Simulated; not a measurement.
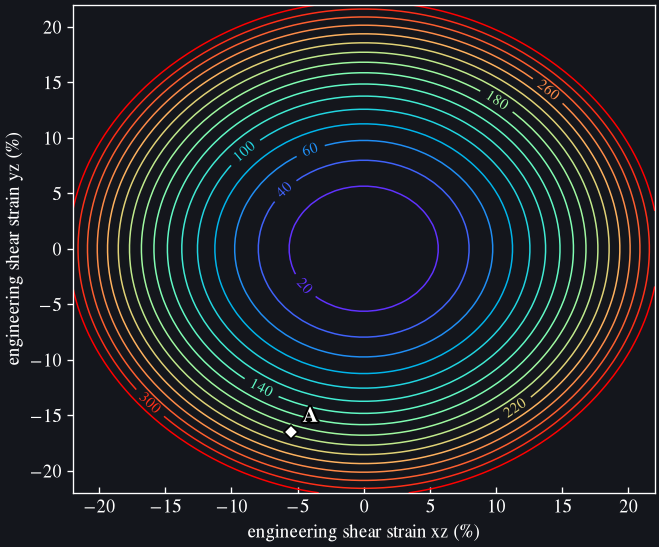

Si₇Ge (P-43m, No. 215; 8 atoms in the cell). 
- The energy is mapped over two homogeneous strains (x, y and z along the cube axes).
- Coordinates scanned: (1) engineering shear strain xz; (2) engineering shear strain yz.
- Nothing is relaxed (fractional coordinates fixed).
- The grid has 9 × 9 points; 15 points were computed and 66 follow by symmetry.
- Points are written as (first, second).
- All energies are given in meV/atom relative to the lowest grid point.
- The band gap closes in part of the range.
- Computed with DFT PBE, scalar-relativistic, plane waves, PAW. Settings: cutoff 420 eV, k-mesh 6×6×6, gaussian smearing 0.05 eV, no spin polarisation.

In the figure: contour lines labelled in meV/atom (none above 320), the point A. Between grid points the surface is interpolated.

> Which way does the force act at A, and how strong is it?

A, at (−5.5 %, −16.5 %), is not a stationary point. The computed force is 7.5 meV/atom for each 1 % towards larger values of engineering shear strain xz and 22 meV/atom for each 1 % towards larger values of engineering shear strain yz.

PAW datasets: the set soft_1.

The run behind this (8 atoms in its input) took 2.6 min on 2 threads of Intel Xeon 6975P-C (Granite Rapids). Launch command: `dft run input.yaml --threads 2 --pin off --max-ram 4096MiB --backend cpu --events-out ev --progress --plain --runs-dir out`. The host was shared with other jobs. The program was a development build.
